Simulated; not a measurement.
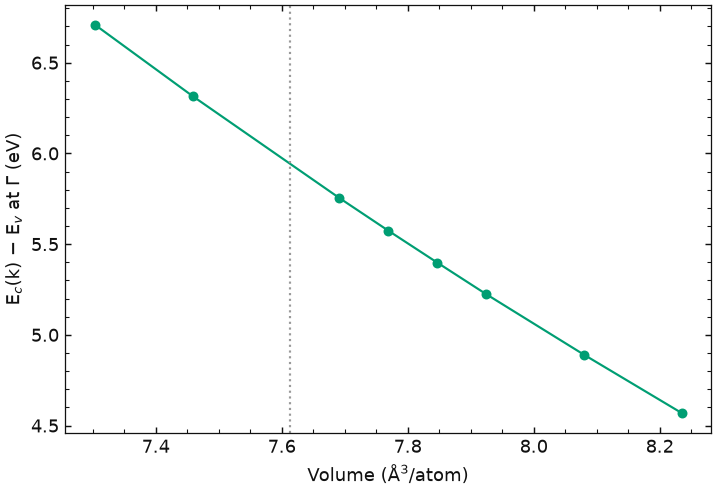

Lowest conduction level at Γ, counted from the valence-band top at Γ. One run is left out (dotted line).

System: rutile-type SiO₂, space group P4_2/mnm (No. 136), 6 atoms in the cell. The cell is scaled at fixed shape and fractional positions. At 7.77 Å³/atom, a = 4.180 Å, c = 2.668 Å (tetragonal axes). Level of theory: PBEsol, built-in PAW set, no spin polarisation, no spin-orbit coupling, 6×6×9 k mesh, 420 eV cutoff, Fermi-Dirac smearing of 0.03 eV.

```csv
volume,Γ (eV),pressure (GPa)
7.30 Å³/atom,6.71,27.3
7.46 Å³/atom,6.32,18.7
7.69 Å³/atom,5.75,7.3
7.77 Å³/atom,5.57,3.9
7.85 Å³/atom,5.40,0.7
7.92 Å³/atom,5.22,−2.4
8.08 Å³/atom,4.89,−8.1
8.24 Å³/atom,4.57,−13.3
```

> Fill in the row for 7.61 Å³/atom.

A fit through the other points against the logarithm of the volume gives 5.94 eV at Γ (a parabola). The run itself gives 5.94 eV, within 0.01 eV of the estimate.

> What is the deformation potential dE/d ln V?

A straight line against ln V has a slope of −17.8 eV at Γ.

The PAW data sets were made with another functional. LDA, GGA and most meta-GGA functionals understate gaps. The usual form of SiO2 is α-quartz. A mesh with an odd division misses points of the zone boundary, where a smaller gap can lie.

Time and hardware: 9 timed runs behind this (inputs of 6 atoms) took 1.7 to 41 s of wall time each (median 2 s), on 2 threads of Arm Neoverse N1 or Intel Xeon Platinum 8488C (Sapphire Rapids). Launch command: `dft run input.yaml --threads 2 --pin off --max-ram 8192MiB --backend cpu --events-out ev --progress --plain --runs-dir out`. The hosts were shared with other jobs. The program was a development build.
